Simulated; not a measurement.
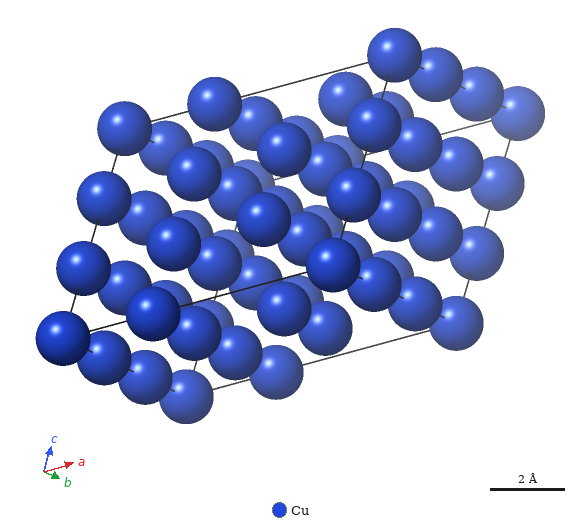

This is the input geometry for a relaxation of a defect cell of composition Cu. A spheres-only model of the cell of the calculation, seen from a free direction.

Case: Cu vacancy, atoms relaxed.

The calculation used an electronic-structure code, DFT PBE, scalar-relativistic, plane waves, PAW.

Input
```yaml
crystal:
  lattice:
    - [5.4446223842, -5.4446223842, 0.0]
    - [5.4446223842, 0.0, 5.4446223842]
    - [0.0, -5.4446223842, 5.4446223842]
  atoms:
    - { symbol: Cu, position: [0.6666666667, 0.0, 0.3333333333] }
    - { symbol: Cu, position: [0.6666666667, 0.3333333333, 0.0] }
    - { symbol: Cu, position: [0.6666666667, 0.0, 0.6666666667] }
    - { symbol: Cu, position: [0.6666666667, 0.3333333333, 0.3333333333] }
    - { symbol: Cu, position: [0.6666666667, 0.6666666667, 0.0] }
    - { symbol: Cu, position: [0.6666666667, 0.3333333333, 0.6666666667] }
    - { symbol: Cu, position: [0.6666666667, 0.6666666667, 0.3333333333] }
    - { symbol: Cu, position: [0.6666666667, 0.6666666667, 0.6666666667] }
    - { symbol: Cu, position: [0.3333333333, 0.0, 0.0] }
    - { symbol: Cu, position: [0.3333333333, 0.0, 0.3333333333] }
    - { symbol: Cu, position: [0.3333333333, 0.3333333333, 0.0] }
    - { symbol: Cu, position: [0.3333333333, 0.0, 0.6666666667] }
    - { symbol: Cu, position: [0.3333333333, 0.3333333333, 0.3333333333] }
    - { symbol: Cu, position: [0.3333333333, 0.6666666667, 0.0] }
    - { symbol: Cu, position: [0.3333333333, 0.3333333333, 0.6666666667] }
    - { symbol: Cu, position: [0.3333333333, 0.6666666667, 0.3333333333] }
    - { symbol: Cu, position: [0.3333333333, 0.6666666667, 0.6666666667] }
    - { symbol: Cu, position: [0.0, 0.0, 0.0] }
    - { symbol: Cu, position: [0.0, 0.0, 0.3333333333] }
    - { symbol: Cu, position: [0.0, 0.3333333333, 0.0] }
    - { symbol: Cu, position: [0.0, 0.0, 0.6666666667] }
    - { symbol: Cu, position: [0.0, 0.3333333333, 0.3333333333] }
    - { symbol: Cu, position: [0.0, 0.6666666667, 0.0] }
    - { symbol: Cu, position: [0.0, 0.3333333333, 0.6666666667] }
    - { symbol: Cu, position: [0.0, 0.6666666667, 0.3333333333] }
    - { symbol: Cu, position: [0.0, 0.6666666667, 0.6666666667] }
basis:
  ecutwfc: 420
kpoints:
  mp_grid: { grid: [4, 4, 4] }
hamiltonian:
  xc: pbe
scf:
  occupations: { method: gaussian, width: 0.1 }
output:
  forces: true
  stress: true
  eigenvalues: true
relax:
  adjacent_minimum: "off"
  f_tol: 0.02
  max_steps: 50
```

Run as
```bash
dft run input.yaml --threads 4 --pin off --max-ram 9216MiB --backend cpu --events-out ev --progress --plain --runs-dir out
```

Question: Predict the outcome.

Answer: The energy falls by 32.6 meV per cell of the calculation in 2 accepted moves (3 points after the start). Largest force component: 0.14 eV/Å at the start, 0.0018 eV/Å at the end. 1 step only repeated the SCF at the same geometry. The largest moves, 0.025 Å, are those of 12 atoms (Cu1, Cu2, Cu3, Cu5 and others). Cu18 goes along −a. The cell stays as it was. Some distances before and after: Cu10–Cu21 2.567 → 2.617 Å, Cu10–Cu11 2.567 → 2.541 Å, Cu10–Cu12 2.567 → 2.579 Å, Cu10–Cu13 2.567 → 2.561 Å. The run took 59 s on 4 threads of Arm Neoverse V2, with other jobs on the host, peak memory 2.2 GiB.

Step by step:

| step | E − E(0), meV/atom | largest force component, eV/Å | note |
| --- | --- | --- | --- |
| 0 | 0.00 | 0.1419 |  |
| 1 | -0.71 | 0.0934 |  |
| 2 | -1.25 | 0.0017 |  |
| 3 | -1.25 | 0.0018 | same geometry, SCF repeated |

Limits of the set-up: the periodic images lie only 7.7 Å apart, so the values are limited by the cell's size.
